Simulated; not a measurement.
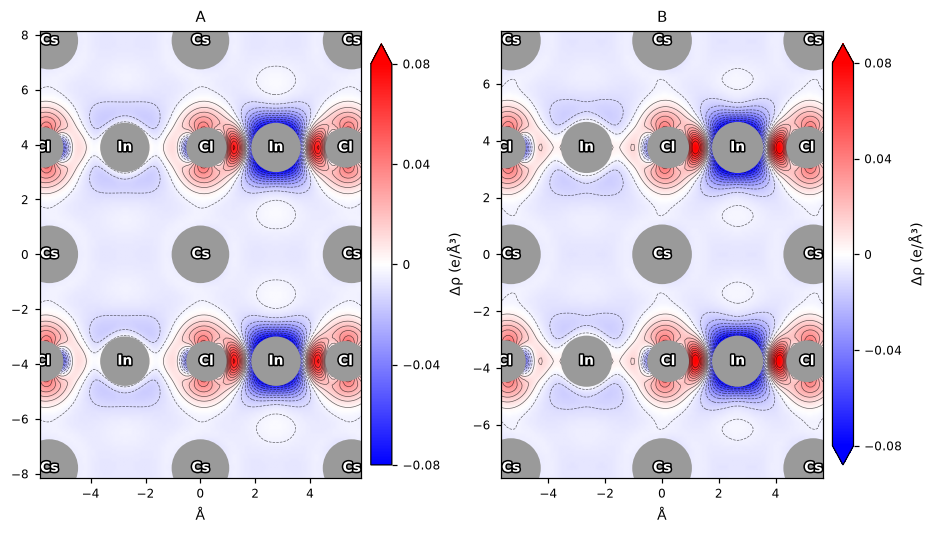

CsInCl$_{3}$: deformation density on the (011) plane of the conventional cell at two volumes, with the same fractional coordinates and one colour scale. Grey discs cover the cores. Panel B has 90 % of the volume of panel A.

Space group Fm-3m. The cell comes from a database of computed structures, not from a measurement.

Theory: DFT LDA, scalar-relativistic, plane waves, PAW.

### How do bonds, bonding charge and pressure respond to this change of volume?

From A to B, Cl–In goes from 2.54 to 2.45 Å, and Δρ at its midpoint from +0.04 to +0.05 e/Å³. The pressure is −2.1 GPa in A and 1.0 GPa in B. Bader charges in A: Cs +0.88, In +0.81 to +1.49 and Cl −0.68 e; in B: Cs +0.86, In +0.80 to +1.51 and Cl −0.67 e. The rearranged charge is 0.16 e an atom in A and 0.15 e in B. The scaled cell isn't relaxed: forces reach 0.5 eV/Å.

Run times: 52 s (base cell) and 54 s (scaled cell), on 2 threads of Arm Neoverse N1 (shared host).
